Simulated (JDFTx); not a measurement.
Geometry relaxation, with input and output: WSi₂ (part 2 of 2)

WSi₂ (I4/mmm, 3 atoms in the cell); Kohn-Sham DFT of a periodic cell, LDA, PseudoDojo-SR-LDA-0.4.1-standard, no spin polarisation (JDFTx 1.7.0 (patched build)); cutoff 952.4 eV, 8×8×8 k-mesh, fermi-dirac of 0.05 eV. The structure derives from an entry of the Crystallography Open Database.

**What the program printed, continued**
```
Setting wave functions to eigenvectors of Hamiltonian
# Lattice vectors:
R =
[     -3.00815      3.00815      3.00815  ]
[      3.00815     -3.00815      3.00815  ]
[      7.32718      7.32718     -7.32718  ]
unit cell volume = 265.214

# Strain tensor in Cartesian coordinates:
[  -0.00936843            0            0  ]
[            0  -0.00936843            0  ]
[            0            0  -0.00959757  ]

# Stress tensor in Cartesian coordinates [Eh/a0^3]:
[ -5.34489e-06            0            0  ]
[            0 -5.34489e-06            0  ]
[            0            0 -1.52245e-05  ]

# Ionic positions in lattice coordinates:
ion W   0.000000000000000  -0.000000000000000  -0.000000000000000 1
ion Si   0.665120923511583   0.665120923511583   0.000000000000000 1
ion Si   0.334879076488417   0.334879076488417  -0.000000000000000 1

# Forces in Cartesian coordinates:
force W  -0.000000000000000  -0.000000000000000  -0.000000000000000 1
force Si   0.000000000000000   0.000000000000000  -0.000024778680284 1
force Si  -0.000000000000000  -0.000000000000000   0.000024778680284 1

# Energy components:
   Eewald =      -63.2324911986143121
       EH =       13.6466112673622533
     Eloc =      -52.9786739593432117
      Enl =       13.9462305249760501
      Exc =      -19.8109988317615553
 Exc_core =        7.1925487212852612
       KE =       23.9312470208966559
-------------------------------------
     Etot =      -77.3055264551988728
       TS =        0.0000784291997492
-------------------------------------
        F =      -77.3056048843986190

LatticeMinimize: Iter:   3  F: -77.305604884398619  |grad|_K:  6.959e-04  alpha:  1.000e+00  linmin:  1.781e-01

#--- Lowdin population analysis ---
# oxidation-state W -0.009
# oxidation-state Si +0.114 +0.114

-------- Electronic minimization -----------
Will mix electronic density at each iteration.
	FillingsUpdate:  mu: +0.619791937  nElectrons: 22.000000
	FillingsUpdate:  mu: +0.619105532  nElectrons: 22.000000
SCF: Cycle:  0   F: -77.305606367192851   dF: -9.686e-07   |Residual|: 1.727e-04   |deigs|: 1.128e-05
	FillingsUpdate:  mu: +0.619129878  nElectrons: 22.000000
SCF: Cycle:  1   F: -77.305606495314436   dF: -1.281e-07   |Residual|: 5.433e-05   |deigs|: 4.279e-05
	FillingsUpdate:  mu: +0.619129213  nElectrons: 22.000000
SCF: Cycle:  2   F: -77.305606502575159   dF: -7.261e-09   |Residual|: 2.752e-05   |deigs|: 9.189e-06
	FillingsUpdate:  mu: +0.619128653  nElectrons: 22.000000
SCF: Cycle:  3   F: -77.305606504545935   dF: -1.971e-09   |Residual|: 3.576e-06   |deigs|: 7.666e-06
	FillingsUpdate:  mu: +0.619128762  nElectrons: 22.000000
SCF: Cycle:  4   F: -77.305606504982435   dF: -4.365e-10   |Residual|: 1.955e-06   |deigs|: 6.835e-06
	FillingsUpdate:  mu: +0.619128706  nElectrons: 22.000000
SCF: Cycle:  5   F: -77.305606505146116   dF: -1.637e-10   |Residual|: 5.519e-07   |deigs|: 2.590e-05
SCF: Converged (|Delta E|<1.000000e-09 for 2 iters).

Setting wave functions to eigenvectors of Hamiltonian
# Lattice vectors:
R =
[     -3.00874      3.00874      3.00874  ]
[      3.00874     -3.00874      3.00874  ]
[      7.33146      7.33146     -7.33146  ]
unit cell volume = 265.473

# Strain tensor in Cartesian coordinates:
[  -0.00917456            0            0  ]
[            0  -0.00917456            0  ]
[            0            0  -0.00901876  ]

# Stress tensor in Cartesian coordinates [Eh/a0^3]:
[  5.66692e-07            0            0  ]
[            0  5.66692e-07            0  ]
[            0            0 -2.35509e-06  ]

# Ionic positions in lattice coordinates:
ion W   0.000000000000000  -0.000000000000000  -0.000000000000000 1
ion Si   0.665113618923838   0.665113618923838   0.000000000000000 1
ion Si   0.334886381076162   0.334886381076162  -0.000000000000000 1

# Forces in Cartesian coordinates:
force W   0.000000000000000   0.000000000000000  -0.000000000000000 1
force Si  -0.000000000000000  -0.000000000000000  -0.000058409613417 1
force Si   0.000000000000000   0.000000000000000   0.000058409613417 1

# Energy components:
   Eewald =      -63.2106844789396689
       EH =       13.6542862129861842
     Eloc =      -53.0050994412425140
      Enl =       13.9456012297875347
      Exc =      -19.8094192290745283
 Exc_core =        7.1925486924190647
       KE =       23.9272395912998448
-------------------------------------
     Etot =      -77.3055274227640723
       TS =        0.0000790823820405
-------------------------------------
        F =      -77.3056065051461161

LatticeMinimize: Iter:   4  F: -77.305606505146116  |grad|_K:  1.311e-04  alpha:  1.000e+00  linmin: -7.217e-01

#--- Lowdin population analysis ---
# oxidation-state W -0.008
# oxidation-state Si +0.114 +0.114

-------- Electronic minimization -----------
Will mix electronic density at each iteration.
	FillingsUpdate:  mu: +0.619128706  nElectrons: 22.000000
	FillingsUpdate:  mu: +0.619080580  nElectrons: 22.000000
SCF: Cycle:  0   F: -77.305606534737947   dF: -3.084e-08   |Residual|: 7.954e-05   |deigs|: 1.437e-05
	FillingsUpdate:  mu: +0.619090526  nElectrons: 22.000000
SCF: Cycle:  1   F: -77.305606564901481   dF: -3.016e-08   |Residual|: 3.042e-05   |deigs|: 1.776e-05
	FillingsUpdate:  mu: +0.619090278  nElectrons: 22.000000
SCF: Cycle:  2   F: -77.305606567522915   dF: -2.621e-09   |Residual|: 1.094e-05   |deigs|: 6.251e-06
	FillingsUpdate:  mu: +0.619089825  nElectrons: 22.000000
SCF: Cycle:  3   F: -77.305606567940330   dF: -4.174e-10   |Residual|: 2.040e-06   |deigs|: 4.874e-06
	FillingsUpdate:  mu: +0.619089974  nElectrons: 22.000000
SCF: Cycle:  4   F: -77.305606567989997   dF: -4.967e-11   |Residual|: 1.131e-06   |deigs|: 4.114e-06
SCF: Converged (|Delta E|<1.000000e-09 for 2 iters).

Setting wave functions to eigenvectors of Hamiltonian
# Lattice vectors:
R =
[     -3.00868      3.00868      3.00868  ]
[      3.00868     -3.00868      3.00868  ]
[      7.33224      7.33224     -7.33224  ]
unit cell volume = 265.49

# Strain tensor in Cartesian coordinates:
[  -0.00919452            0            0  ]
[            0  -0.00919452            0  ]
[            0            0  -0.00891353  ]

# Stress tensor in Cartesian coordinates [Eh/a0^3]:
[  4.50502e-07            0            0  ]
[            0  4.50502e-07            0  ]
[            0            0 -5.34519e-07  ]

# Ionic positions in lattice coordinates:
ion W   0.000000000000000  -0.000000000000000  -0.000000000000000 1
ion Si   0.665097184230471   0.665097184230471   0.000000000000000 1
ion Si   0.334902815769529   0.334902815769529  -0.000000000000000 1

# Forces in Cartesian coordinates:
force W  -0.000000000000000  -0.000000000000000   0.000000000000000 1
force Si  -0.000000000000000  -0.000000000000000  -0.000010922621839 1
force Si  -0.000000000000000  -0.000000000000000   0.000010922621839 1

# Energy components:
   Eewald =      -63.2085754533290540
       EH =       13.6554655136186511
     Eloc =      -53.0081934361247349
      Enl =       13.9455579391082747
      Exc =      -19.8093171478838208
 Exc_core =        7.1925486904485236
       KE =       23.9269863915363743
-------------------------------------
     Etot =      -77.3055275026257931
       TS =        0.0000790653641979
-------------------------------------
        F =      -77.3056065679899973

LatticeMinimize: Iter:   5  F: -77.305606567989997  |grad|_K:  3.738e-05  alpha:  1.000e+00  linmin: -3.174e-01

#--- Lowdin population analysis ---
# oxidation-state W -0.008
# oxidation-state Si +0.113 +0.113

-------- Electronic minimization -----------
Will mix electronic density at each iteration.
	FillingsUpdate:  mu: +0.619089974  nElectrons: 22.000000
	FillingsUpdate:  mu: +0.619104529  nElectrons: 22.000000
SCF: Cycle:  0   F: -77.305606570792534   dF: -1.234e-09   |Residual|: 9.982e-06   |deigs|: 3.558e-06
	FillingsUpdate:  mu: +0.619105703  nElectrons: 22.000000
SCF: Cycle:  1   F: -77.305606573896242   dF: -3.104e-09   |Residual|: 8.025e-06   |deigs|: 6.681e-06
	FillingsUpdate:  mu: +0.619105546  nElectrons: 22.000000
SCF: Cycle:  2   F: -77.305606573998816   dF: -1.026e-10   |Residual|: 4.662e-06   |deigs|: 3.160e-06
	FillingsUpdate:  mu: +0.619105420  nElectrons: 22.000000
SCF: Cycle:  3   F: -77.305606574045598   dF: -4.678e-11   |Residual|: 7.879e-07   |deigs|: 3.357e-06
SCF: Converged (|Delta E|<1.000000e-09 for 2 iters).

Setting wave functions to eigenvectors of Hamiltonian
# Lattice vectors:
R =
[     -3.00862      3.00862      3.00862  ]
[      3.00862     -3.00862      3.00862  ]
[      7.33241      7.33241     -7.33241  ]
unit cell volume = 265.486

# Strain tensor in Cartesian coordinates:
[  -0.00921498            0            0  ]
[            0  -0.00921498            0  ]
[            0            0  -0.00888985  ]

# Stress tensor in Cartesian coordinates [Eh/a0^3]:
[  1.23769e-07            0            0  ]
[            0  1.23769e-07            0  ]
[            0            0 -1.89561e-07  ]

# Ionic positions in lattice coordinates:
ion W   0.000000000000000  -0.000000000000000   0.000000000000000 1
ion Si   0.665094472756199   0.665094472756199   0.000000000000000 1
ion Si   0.334905527243801   0.334905527243801  -0.000000000000000 1

# Forces in Cartesian coordinates:
force W  -0.000000000000000  -0.000000000000000  -0.000000000000000 1
force Si   0.000000000000000   0.000000000000000  -0.000001330193674 1
force Si  -0.000000000000000  -0.000000000000000   0.000001330193674 1

# Energy components:
   Eewald =      -63.2087569979539836
       EH =       13.6555617868176746
     Eloc =      -53.0081624093030968
      Enl =       13.9455682905621305
      Exc =      -19.8093441986024068
 Exc_core =        7.1925486907911722
       KE =       23.9270573443230710
-------------------------------------
     Etot =      -77.3055274933654317
       TS =        0.0000790806801712
-------------------------------------
        F =      -77.3056065740455978

LatticeMinimize: Iter:   6  F: -77.305606574045598  |grad|_K:  1.073e-05  alpha:  1.000e+00  linmin: -5.744e-01
LatticeMinimize: Converged (|Delta F|<1.000000e-06 for 2 iters).

#--- Lowdin population analysis ---
# oxidation-state W -0.008
# oxidation-state Si +0.113 +0.113

Dumping 'run.eigStats' ...
	eMin: -2.088673 at state 0 ( [ +0.000000 +0.000000 +0.000000 ] spin 0 )
	HOMO: +0.614037 at state 46 ( [ +0.250000 +0.375000 -0.375000 ] spin 0 )
	mu  : +0.619105
	LUMO: +0.619812 at state 55 ( [ +0.375000 +0.500000 +0.500000 ] spin 0 )
	eMax: +0.922506 at state 52 ( [ +0.250000 -0.250000 +0.375000 ] spin 0 )
	HOMO-LUMO gap: +0.005775
	Optical gap  : +0.010811 at state 55 ( [ +0.375000 +0.500000 +0.500000 ] spin 0 )
Done!
```

**Trajectory as extended XYZ (Å, eV, eV/Å), 7 frames, from step=0 to step=6**
```
3
Lattice="-1.6069 1.6069 3.9149 1.6069 -1.6069 3.9149 1.6069 1.6069 -3.9149" Properties=species:S:1:pos:R:3:forces:R:3 step=0 energy=-2103.57061
W     0.0000    0.0000    0.0000    0.0000   0.0000   0.0000
Si    0.0000    0.0000    5.2092    0.0000   0.0000  -0.1040
Si    0.0000    0.0000    2.6207    0.0000   0.0000   0.1040
3
Lattice="-1.6048 1.6048 3.9092 1.6048 -1.6048 3.9092 1.6048 1.6048 -3.9092" Properties=species:S:1:pos:R:3:forces:R:3 step=1 energy=-2103.57689
W     0.0000    0.0000    0.0000    0.0000   0.0000   0.0000
Si    0.0000    0.0000    5.2005    0.0000   0.0000  -0.0725
Si    0.0000    0.0000    2.6179    0.0000   0.0000   0.0725
3
Lattice="-1.5941 1.5941 3.8809 1.5941 -1.5941 3.8809 1.5941 1.5941 -3.8809" Properties=species:S:1:pos:R:3:forces:R:3 step=2 energy=-2103.59227
W     0.0000    0.0000    0.0000    0.0000   0.0000   0.0000
Si    0.0000    0.0000    5.1589    0.0000   0.0000   0.0670
Si    0.0000    0.0000    2.6029    0.0000   0.0000  -0.0670
3
Lattice="-1.5918 1.5918 3.8774 1.5918 -1.5918 3.8774 1.5918 1.5918 -3.8774" Properties=species:S:1:pos:R:3:forces:R:3 step=3 energy=-2103.59267
W     0.0000    0.0000    0.0000    0.0000   0.0000   0.0000
Si    0.0000    0.0000    5.1578    0.0000   0.0000  -0.0013
Si    0.0000    0.0000    2.5969    0.0000   0.0000   0.0013
3
Lattice="-1.5922 1.5922 3.8796 1.5922 -1.5922 3.8796 1.5922 1.5922 -3.8796" Properties=species:S:1:pos:R:3:forces:R:3 step=4 energy=-2103.59272
W     0.0000    0.0000    0.0000    0.0000   0.0000   0.0000
Si    0.0000    0.0000    5.1608    0.0000   0.0000  -0.0030
Si    0.0000    0.0000    2.5985    0.0000   0.0000   0.0030
3
Lattice="-1.5921 1.5921 3.8801 1.5921 -1.5921 3.8801 1.5921 1.5921 -3.8801" Properties=species:S:1:pos:R:3:forces:R:3 step=5 energy=-2103.59272
W     0.0000    0.0000    0.0000    0.0000   0.0000   0.0000
Si    0.0000    0.0000    5.1612    0.0000   0.0000  -0.0006
Si    0.0000    0.0000    2.5989    0.0000   0.0000   0.0006
3
Lattice="-1.5921 1.5921 3.8801 1.5921 -1.5921 3.8801 1.5921 1.5921 -3.8801" Properties=species:S:1:pos:R:3:forces:R:3 step=6 energy=-2103.59272
W     0.0000    0.0000    0.0000    0.0000   0.0000   0.0000
Si    0.0000    0.0000    5.1613    0.0000   0.0000  -0.0001
Si    0.0000    0.0000    2.5990    0.0000   0.0000   0.0001
```

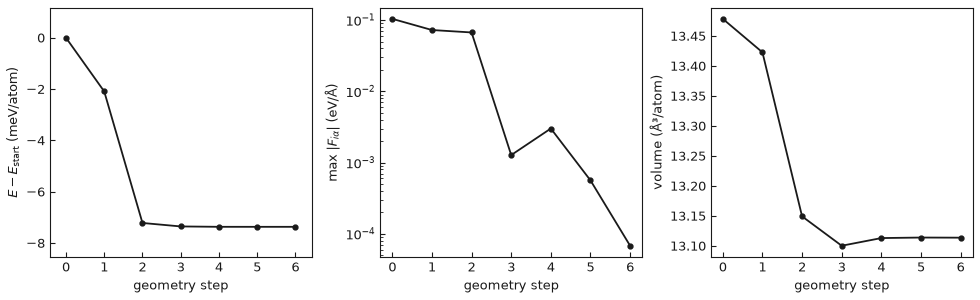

**Figure 1.** Progress of the relaxation, step by step (steps are counted from 0).

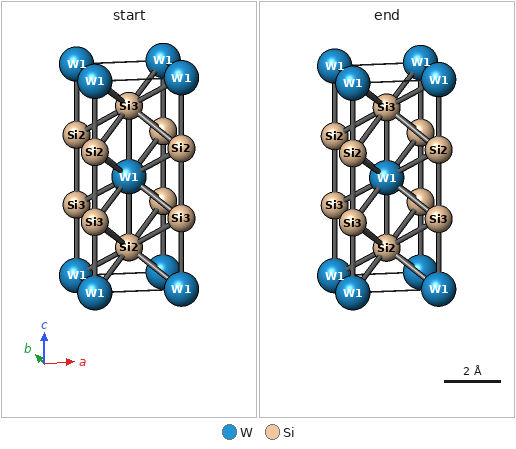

**Figure 2.** Before (left) and after (right) the relaxation, at one scale (ball-and-stick view of the cell 2 times as large as that of the calculation, set on its symmetry axes, seen slightly off an axis). The atoms keep their places relative to the cell (all moves are under 0.005 Å). Cell: a = b 3.214 → 3.184 Å (−0.9 %), c 7.830 → 7.760 Å (−0.9 %). Volume −2.7 %. Distances before and after: Si2–Si3 2.589 → 2.562 Å, W1–Si2 2.615 → 2.591 Å. The space group stays I4/mmm (No. 139). After 6 geometry steps the energy has fallen by 7.4 meV per atom. The largest force component goes from 0.1 to under 0.0001 eV/Å. (Atoms are counted from 1 in the order of the input.)

The run was set up as follows.

**The input**
```
lattice \
   -3.0366009097     3.0366009097     3.0366009097 \
    3.0366009097    -3.0366009097     3.0366009097 \
    7.3981832916     7.3981832916    -7.3981832916
coords-type Lattice
ion W      0.0000000000     0.0000000000     0.0000000000 1
ion Si     0.6653000000     0.6653000000     0.0000000000 1
ion Si     0.3347000000     0.3347000000     0.0000000000 1

ion-species pseudo/W.upf
ion-species pseudo/Si.upf
elec-cutoff 35 280
elec-ex-corr lda-PW
kpoint-folding 8 8 8
elec-smearing Fermi 0.0018374661
elec-n-bands 17
electronic-SCF nIterations 100 energyDiffThreshold 1e-09
electronic-minimize nIterations 30 energyDiffThreshold 1e-7
forces-output-coords Cartesian
lattice-minimize nIterations 40 energyDiffThreshold 1e-6

dump-name run.$VAR
dump End Ecomponents EigStats BandEigs Kpoints Forces Stress
```

Run as:
```bash
jdftx -c 1 -i Si2W.in -o Si2W.out
```

**Summary**

- outcome: converged
- space group (tolerance 0.01 Å): I4/mmm (139)
- electrons treated: 22
- free energy: −2103.5927 eV
- Fermi energy: 16.847 eV
- gap on the k-point mesh: none (metallic)
- pressure: 0.00 GPa
- final volume: 39.34 Å³
- largest force (length of the vector) at the end: under 0.001 eV/Å
- final cell: a = 4.486 Å, b = 4.486 Å, c = 4.486 Å, α = 138.43°, β = 138.43°, γ = 60.25°
- hardware: 1 thread of Intel Xeon (Granite Rapids), 32 GiB of memory available, shared host

Points of doubt noted for this run: coarse mesh. Spin–orbit coupling is left out, which matters for W.
